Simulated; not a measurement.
## Molecular dynamics, with input and output: Si₆HO₁₂ (part 1 of 4)

- system: Si₆HO₁₂ (defect cell, 19 atoms in the cell)
- method: DFT LDA, scalar-relativistic, plane waves, PAW, PAW set soft_1, spin-polarised

The structure derives from an entry of the Crystallography Open Database. It belongs to a series of runs on one base structure; here: dynamics from the start. Figures and captions count atoms from 1; the log counts them from 0 in places.

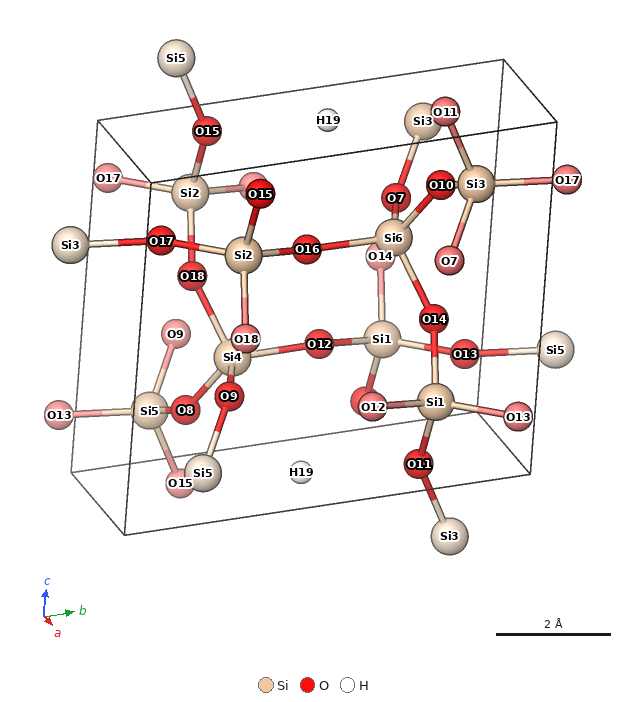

Fig. 1: The structure as given in the input (ball-and-stick view of the reduced cell, seen slightly off an axis; neighbours outside the cell are drawn fainter; atoms are numbered from 1 in the order of the input). An atom can appear more than once, as a periodic image.

### Results in brief

| quantity | value |
| --- | --- |
| outcome | finished |
| mean temperature over the second half | 558 K |
| trajectory | 200 steps, 100 fs |
| ensemble | nve |
| temperature in the input | 1200.0 K |
| time step | 0.5 fs |
| electrons treated | 97 |
| potential energy (free energy of the electrons) (last step) | −10347.6395 eV |
| Fermi energy (last step) | 5.214 eV |
| net moment of the cell (last step) | 1.00 μB |
| integrated absolute moment (last step) | 1.02 μB |
| largest force (length of the vector) (last step) | 4.791 eV/Å |
| hardware | 1 thread of Arm Neoverse V1, 24 GiB of memory available, shared host |
| wall time | 20 min |
| peak memory | 0.48 GiB |

The program warns: the PAW datasets were made with another functional. The k-point mesh may be coarse for a cell of this size, so the results may not be converged. So short a trajectory is not equilibrated.

### The input
```yaml
crystal:
  lattice:
    - [-2.46855, 5.38025, 4.40795]
    - [2.46855, -5.38025, 4.40795]
    - [2.46855, 5.38025, -4.40795]
  atoms:
    - { symbol: Si, position: [0.74727197, 0.76774512, 0.01981175] }
    - { symbol: Si, position: [0.25055538, 0.23301273, -0.01324697] }
    - { symbol: Si, position: [0.15776902, 0.75031633, 0.92924285] }
    - { symbol: Si, position: [0.65516904, 0.73384701, 0.41291016] }
    - { symbol: Si, position: [0.83980903, 0.25072777, 0.0778851] }
    - { symbol: Si, position: [0.34360917, 0.26788853, 0.59415151] }
    - { symbol: O, position: [0.30288478, 0.96237943, 0.23850182] }
    - { symbol: O, position: [0.79975532, 0.56660382, 0.34258485] }
    - { symbol: O, position: [0.69339366, 0.03755247, 0.76874123] }
    - { symbol: O, position: [0.1990484, 0.43521311, 0.66402273] }
    - { symbol: O, position: [0.93406718, 0.66867051, 0.94030976] }
    - { symbol: O, position: [0.68286119, 0.82475783, 0.26946614] }
    - { symbol: O, position: [0.80016923, 0.08116761, 0.14319354] }
    - { symbol: O, position: [0.56838309, 0.49358748, 0.72327855] }
    - { symbol: O, position: [0.06400249, 0.33316115, 0.06883008] }
    - { symbol: O, position: [0.31167091, 0.17421374, 0.73496237] }
    - { symbol: O, position: [0.19724026, 0.91970068, 0.86382595] }
    - { symbol: O, position: [0.43037267, 0.50593016, 0.28178655] }
    - { symbol: H, position: [0.98780751, 0.03889932, 0.54466173], spin: 0.66 }
magnetization:
  spin_polarized: true
basis:
  ecutwfc: 420.0
kpoints:
  mp_grid: { grid: [1, 2, 2] }
hamiltonian:
  xc: lda
  pseudopotentials: { kind: paw, paw: { folder: soft_1 } }
scf:
  occupations: { method: fermi_dirac, width: 0.02 }
  lower_state_search: "off"
md:
  timestep: 0.5
  n_steps: 200
  ensemble: nve
  temperature: 1200.0
  initial_velocities: maxwell_boltzmann
  seed: 238987
```

Command:
```bash
dft run input.yaml --threads 1 --pin off --max-ram 3072MiB --backend cpu --events-out ev --progress --plain --runs-dir out
```

### What the program printed
```
Warning: md: disabling space-group detection — thermal motion breaks the input geometry's symmetry, so no spatial operation reduces the k-mesh or symmetrises the density; time reversal is kept, so that k and −k are solved as one point where they differ and the mesh holds both, and exact exchange and, on two spinor components, a DFT+U term hold to it where the run has them: on two components no moment then forms, and a state that bears one, which a typed moment (crystal.atoms[].spin; refused beside efield: under a hybrid functional) reaches, can lie lower, under hf by electronvolts; crystal.symmetry.detect: false (a key that needs symmetry detection or time reversal refuses this as the deck is read) with time_reversal: false beside it drops time reversal too
Warning: [file] the record states the generating functional pbe (its physics header spells it `PBE`), which answers neither for hamiltonian.xc's functional nor for the lda family's — results may be inconsistent (PPs are generated against a specific XC)
Warning: [file] the record states the generating functional pbe (its physics header spells it `PBE`), which answers neither for hamiltonian.xc's functional nor for the lda family's — results may be inconsistent (PPs are generated against a specific XC)
Warning: [file] the record states the generating functional pbe (its physics header spells it `PBE`), which answers neither for hamiltonian.xc's functional nor for the lda family's — results may be inconsistent (PPs are generated against a specific XC)
Engine: dft, aarch64-unknown-linux-gnu
Pseudopotentials: kind: paw
Pseudopotential: Si, paw, valence charge 4, recommended cutoff 420 eV (normal), [file]
Pseudopotential: O, paw, valence charge 6, recommended cutoff 420 eV (normal), [file]
Pseudopotential: H, paw, valence charge 1, recommended cutoff 420 eV (normal), [file]
Functional definition: SPW92
  exchange = slater_x
  correlation = pw_c
Crystal: 19 atoms, lattice volume = 234.175 Å³
Basis set: ecut = 420 eV, 4583 PW (Γ)
Bands: 68, of which v1, the nominal top of the filled ones, is band 49 counted from 1 (48 counted from 0)
Symmetry: 1 space group operations
k-points: 4
Non-local potential: Si, projectors of the file, l = 0: 2, l = 1: 2, l = 2: 1
Non-local potential: O, projectors of the file, l = 0: 2, l = 1: 2, l = 2: 1
Non-local potential: H, projectors of the file, l = 0: 2, l = 1: 1
PAW form: soft (Blöchl's): semilocal exchange-correlation on the pseudo side does not see the compensation charge
PAW frozen core: Si, regenerated for the run's functional, and the local potential with it (the file was generated under x = pbe(κ = 0.804, μ = 0.2195149727645171), c = pbe(β = 0.06672455060314922))
PAW frozen core: O, regenerated for the run's functional, and the local potential with it (the file was generated under x = pbe(κ = 0.804, μ = 0.2195149727645171), c = pbe(β = 0.06672455060314922))
PAW one-centre angular grid: Si, 110 points (default); XC on 64 Gauss nodes
PAW one-centre angular grid: O, 110 points (default); XC on 64 Gauss nodes
PAW one-centre angular grid: H, 110 points (default); XC on 64 Gauss nodes
Starting moments: Σ|m| = 0.66 μB on 1 of 19 sites
Initial wavefunctions: pseudopotential atomic-orbital guess
Functional: x = slater, c = lda
SCF iter   1: F=—  HF=-10358.633463 eV  |F-HF|=—  |Δ(HF+E_count)|=         —  Δρ=6.28e-2 (↑6.28e-2 ↓6.10e-2)  dr2=3.16e1  dr2_m=5.19e-2  M=1.000 μB ∫|m|=1.002 μB  β_m=1.00  ethr=3.10e-3  ⟨swp⟩=6.4  Hψ=2538  notcnv=0  defer=22
preconditioner: auto → Resta (q_TF=auto, 2.356 Å⁻¹)  ε∞=2.8  [insulator: Δε(μ)=1.525 eV  Ē_g=17.831 eV  σ=0.020 eV  W_gap=1.00  n_scr=50 (ndim 8)  ℏωp=23.9 eV  f_vac=0.007  D(μ)=0.00/eV (n_scr^D=0)  ε∞_Penn≈2.8]
spin=Collinear: Resta preconditioning applied to the charge; magnetization (m = ρ↑ − ρ↓) channel mixes plain (no charge-response kernel on spin).
SCF iter   2: F=—  HF=-10351.169403 eV  |F-HF|=—  |Δ(HF+E_count)|=    7.46e0  Δρ=2.81e-2 (↑2.81e-2 ↓2.77e-2)  dr2=6.67e0  dr2_m=3.62e-3  M=1.000 μB ∫|m|=1.010 μB  β_m=1.00  ethr=3.10e-3  ⟨swp⟩=3.0  Hψ=1090  notcnv=0  defer=114
SCF iter   3: F=—  HF=-10349.522081 eV  |F-HF|=—  |Δ(HF+E_count)|=    1.65e0  Δρ=1.45e-2 (↑1.45e-2 ↓1.45e-2)  dr2=8.67e-1  dr2_m=1.24e-3  M=1.000 μB ∫|m|=1.016 μB  β_m=1.00  ethr=3.10e-3  ⟨swp⟩=3.1  Hψ=975  notcnv=0  defer=112
SCF iter   4: F=—  HF=-10349.306288 eV  |F-HF|=—  |Δ(HF+E_count)|=   2.16e-1  Δρ=1.50e-3 (↑1.50e-3 ↓1.46e-3)  dr2=2.27e-2  dr2_m=5.39e-5  M=1.000 μB ∫|m|=1.015 μB  β_m=1.00  ethr=8.94e-4  ⟨swp⟩=3.9  Hψ=970  notcnv=0  defer=108
SCF iter   5: F=—  HF=-10349.307260 eV  |F-HF|=—  |Δ(HF+E_count)|=   9.72e-4  Δρ=1.06e-3 (↑1.06e-3 ↓1.04e-3)  dr2=6.87e-3  dr2_m=1.10e-5  M=1.000 μB ∫|m|=1.016 μB  β_m=1.00  ethr=2.34e-5  ⟨swp⟩=2.4  Hψ=777  notcnv=0  defer=108
SCF iter   6: F=—  HF=-10349.310465 eV  |F-HF|=—  |Δ(HF+E_count)|=   3.20e-3  Δρ=2.17e-4 (↑2.17e-4 ↓2.15e-4)  dr2=3.54e-4  dr2_m=9.80e-7  M=1.000 μB ∫|m|=1.017 μB  β_m=0.30  ethr=7.08e-6  ⟨swp⟩=2.5  Hψ=793  notcnv=0  defer=108
Mixer restart at iter 6: flushing history
spin-set hold released at iteration 6 (site moments contracting): the magnetisation degrees of freedom join the quasi-Newton model from the next iteration; the mixer history was flushed
SCF iter   7: F=—  HF=-10349.310685 eV  |F-HF|=—  |Δ(HF+E_count)|=   2.20e-4  Δρ=1.33e-4 (↑1.33e-4 ↓1.31e-4)  dr2=1.56e-4  dr2_m=8.97e-7  M=1.000 μB ∫|m|=1.017 μB  β_m=0.57  ethr=3.65e-7  ⟨swp⟩=1.9  Hψ=676  notcnv=0  defer=108
SCF iter   8: F=—  HF=-10349.310959 eV  |F-HF|=—  |Δ(HF+E_count)|=   2.74e-4  Δρ=4.88e-5 (↑4.47e-5 ↓4.88e-5)  dr2=2.15e-5  dr2_m=6.47e-7  M=1.000 μB ∫|m|=1.018 μB  β_m=0.60  ethr=1.61e-7  ⟨swp⟩=2.0  Hψ=637  notcnv=0  defer=108
SCF iter   9: F=—  HF=-10349.311108 eV  |F-HF|=—  |Δ(HF+E_count)|=   1.48e-4  Δρ=1.49e-5 (↑1.37e-5 ↓1.49e-5)  dr2=1.63e-6  dr2_m=1.35e-7  M=1.000 μB ∫|m|=1.018 μB  β_m=0.80  ethr=2.21e-8  ⟨swp⟩=2.0  Hψ=792  notcnv=0  defer=108
SCF iter  10: F=-10349.311109 eV  HF=-10349.311109 eV  |F-HF|=3.32e-8  |Δ(HF+E_count)|=   1.62e-6  Δρ=3.58e-6 (↑3.58e-6 ↓3.17e-6)  dr2=8.13e-8  dr2_m=1.21e-9  M=1.000 μB ∫|m|=1.018 μB  ethr=1.03e-10  ⟨swp⟩=3.1  Hψ=2123  notcnv=0
SCF 1 converged in 10 iterations: F = -10349.311109 eV  dr2 = 8.13e-8
  greatest PAW one-centre occupation: 0.857 electrons in one spin orbital (limit 2), on the O atom at site 9 (counted from 0), in its partial waves of l = 0
md step     0: t =     0.00 fs  T =  1200.0 K  F+E_penalty+E_count = -10349.31110917 eV  E_kin = 2.792016 eV  conserved = -10346.51909319 eV  (10 SCF iters)
Initial density: handed on by an earlier stage of this run
Starting moments: Σ|m| = 0.66 μB on 1 of 19 sites; this step starts from the density that it was given
Initial wavefunctions: those handed on with the density
iter 1 solved again at ethr=6.31e-6 eV; its pass at ethr=3.10e-3 eV (dr2=6.12e-3 eV) is discarded
SCF iter   1: F=—  HF=-10349.300694 eV  |F-HF|=—  |Δ(HF+E_count)|=         —  Δρ=9.43e-4 (↑9.43e-4 ↓8.80e-4)  dr2=7.16e-3  dr2_m=1.04e-4  M=1.000 μB ∫|m|=1.018 μB  β_m=0.30  ethr=6.31e-6  ⟨swp⟩=4.5  Hψ=2701  notcnv=0
preconditioner: auto → Resta (q_TF=auto, 2.356 Å⁻¹)  ε∞=3.1  [insulator: Δε(μ)=2.043 eV  Ē_g=16.562 eV  σ=0.020 eV  W_gap=1.00  n_scr=50 (ndim 8)  ℏωp=23.9 eV  f_vac=0.104  D(μ)=0.00/eV (n_scr^D=0)  ε∞_Penn≈3.1]
spin=Collinear: Resta preconditioning applied to the charge; magnetization (m = ρ↑ − ρ↓) channel mixes plain (no charge-response kernel on spin).
SCF iter   2: F=—  HF=-10349.298978 eV  |F-HF|=—  |Δ(HF+E_count)|=   1.72e-3  Δρ=6.27e-4 (↑6.27e-4 ↓5.74e-4)  dr2=3.16e-3  dr2_m=5.49e-5  M=1.000 μB ∫|m|=1.018 μB  β_m=0.59  ethr=6.31e-6  ⟨swp⟩=1.0  Hψ=544  notcnv=0
SCF iter   3: F=—  HF=-10349.297712 eV  |F-HF|=—  |Δ(HF+E_count)|=   1.27e-3  Δρ=9.73e-5 (↑9.73e-5 ↓8.49e-5)  dr2=5.20e-5  dr2_m=1.04e-6  M=1.000 μB ∫|m|=1.018 μB  β_m=0.58  ethr=3.26e-6  ⟨swp⟩=2.8  Hψ=986  notcnv=0
SCF iter   4: F=—  HF=-10349.297836 eV  |F-HF|=—  |Δ(HF+E_count)|=   1.24e-4  Δρ=3.70e-5 (↑3.70e-5 ↓3.13e-5)  dr2=1.09e-5  dr2_m=2.08e-7  M=1.000 μB ∫|m|=1.018 μB  β_m=0.71  ethr=5.36e-8  ⟨swp⟩=2.0  Hψ=895  notcnv=0
SCF iter   5: F=—  HF=-10349.297834 eV  |F-HF|=—  |Δ(HF+E_count)|=   1.74e-6  Δρ=1.65e-5 (↑1.65e-5 ↓1.50e-5)  dr2=1.98e-6  dr2_m=1.90e-8  M=1.000 μB ∫|m|=1.018 μB  β_m=0.72  ethr=1.12e-8  ⟨swp⟩=2.2  Hψ=827  notcnv=0
SCF iter   6: F=—  HF=-10349.297833 eV  |F-HF|=—  |Δ(HF+E_count)|=   3.28e-7  Δρ=5.31e-6 (↑4.87e-6 ↓5.31e-6)  dr2=2.35e-7  dr2_m=5.61e-10  M=1.000 μB ∫|m|=1.018 μB  β_m=0.67  ethr=2.04e-9  ⟨swp⟩=2.1  Hψ=823  notcnv=0
SCF iter   7: F=-10349.297833 eV  HF=-10349.297833 eV  |F-HF|=1.10e-9  |Δ(HF+E_count)|=   4.00e-8  Δρ=1.75e-6 (↑1.70e-6 ↓1.75e-6)  dr2=1.99e-8  dr2_m=5.36e-10  M=1.000 μB ∫|m|=1.018 μB  ethr=1.03e-10  ⟨swp⟩=4.1  Hψ=1647  notcnv=0
[...]
md step     1: t =     0.50 fs  T =  1194.3 K  F+E_penalty+E_count = -10349.29783341 eV  E_kin = 2.778747 eV  conserved = -10346.51908689 eV  (7 SCF iters)
[... from here on the SCF iterations and repeated set-up lines of each step are left out, up to the last step ...]
md step     2: t =     1.00 fs  T =  1177.3 K  F+E_penalty+E_count = -10349.25814282 eV  E_kin = 2.739124 eV  conserved = -10346.51901894 eV  (7 SCF iters)
md step     3: t =     1.50 fs  T =  1149.4 K  F+E_penalty+E_count = -10349.19321181 eV  E_kin = 2.674321 eV  conserved = -10346.51889107 eV  (7 SCF iters)
md step     4: t =     2.00 fs  T =  1111.7 K  F+E_penalty+E_count = -10349.10518638 eV  E_kin = 2.586481 eV  conserved = -10346.51870511 eV  (7 SCF iters)
md step     5: t =     2.50 fs  T =  1065.3 K  F+E_penalty+E_count = -10348.99714109 eV  E_kin = 2.478675 eV  conserved = -10346.51846589 eV  (7 SCF iters)
md step     6: t =     3.00 fs  T =  1012.1 K  F+E_penalty+E_count = -10348.87299578 eV  E_kin = 2.354815 eV  conserved = -10346.51818102 eV  (7 SCF iters)
md step     7: t =     3.50 fs  T =   953.9 K  F+E_penalty+E_count = -10348.73738685 eV  E_kin = 2.219526 eV  conserved = -10346.51786129 eV  (7 SCF iters)
md step     8: t =     4.00 fs  T =   893.1 K  F+E_penalty+E_count = -10348.59549029 eV  E_kin = 2.077970 eV  conserved = -10346.51752057 eV  (7 SCF iters)
md step     9: t =     4.50 fs  T =   831.9 K  F+E_penalty+E_count = -10348.45279768 eV  E_kin = 1.935622 eV  conserved = -10346.51717533 eV  (7 SCF iters)
md step    10: t =     5.00 fs  T =   772.8 K  F+E_penalty+E_count = -10348.31485255 eV  E_kin = 1.798011 eV  conserved = -10346.51684190 eV  (6 SCF iters)
md step    11: t =     5.50 fs  T =   717.9 K  F+E_penalty+E_count = -10348.18696033 eV  E_kin = 1.670421 eV  conserved = -10346.51653940 eV  (6 SCF iters)
md step    12: t =     6.00 fs  T =   669.5 K  F+E_penalty+E_count = -10348.07389382 eV  E_kin = 1.557606 eV  conserved = -10346.51628813 eV  (6 SCF iters)
md step    13: t =     6.50 fs  T =   629.0 K  F+E_penalty+E_count = -10347.97961622 eV  E_kin = 1.463513 eV  conserved = -10346.51610292 eV  (6 SCF iters)
md step    14: t =     7.00 fs  T =   597.9 K  F+E_penalty+E_count = -10347.90704838 eV  E_kin = 1.391055 eV  conserved = -10346.51599382 eV  (6 SCF iters)
md step    15: t =     7.50 fs  T =   576.8 K  F+E_penalty+E_count = -10347.85790433 eV  E_kin = 1.341939 eV  conserved = -10346.51596570 eV  (6 SCF iters)
md step    16: t =     8.00 fs  T =   565.9 K  F+E_penalty+E_count = -10347.83261107 eV  E_kin = 1.316594 eV  conserved = -10346.51601721 eV  (6 SCF iters)
md step    17: t =     8.50 fs  T =   564.8 K  F+E_penalty+E_count = -10347.83032047 eV  E_kin = 1.314179 eV  conserved = -10346.51614157 eV  (6 SCF iters)
md step    18: t =     9.00 fs  T =   572.8 K  F+E_penalty+E_count = -10347.84900988 eV  E_kin = 1.332682 eV  conserved = -10346.51632738 eV  (6 SCF iters)
md step    19: t =     9.50 fs  T =   588.4 K  F+E_penalty+E_count = -10347.88565832 eV  E_kin = 1.369098 eV  conserved = -10346.51656022 eV  (6 SCF iters)
md step    20: t =    10.00 fs  T =   610.2 K  F+E_penalty+E_count = -10347.93647755 eV  E_kin = 1.419654 eV  conserved = -10346.51682360 eV  (6 SCF iters)
md step    21: t =    10.50 fs  T =   636.1 K  F+E_penalty+E_count = -10347.99717385 eV  E_kin = 1.480072 eV  conserved = -10346.51710183 eV  (7 SCF iters)
md step    22: t =    11.00 fs  T =   664.4 K  F+E_penalty+E_count = -10348.06321522 eV  E_kin = 1.545836 eV  conserved = -10346.51737897 eV  (7 SCF iters)
md step    23: t =    11.50 fs  T =   693.0 K  F+E_penalty+E_count = -10348.13008481 eV  E_kin = 1.612445 eV  conserved = -10346.51763966 eV  (7 SCF iters)
```
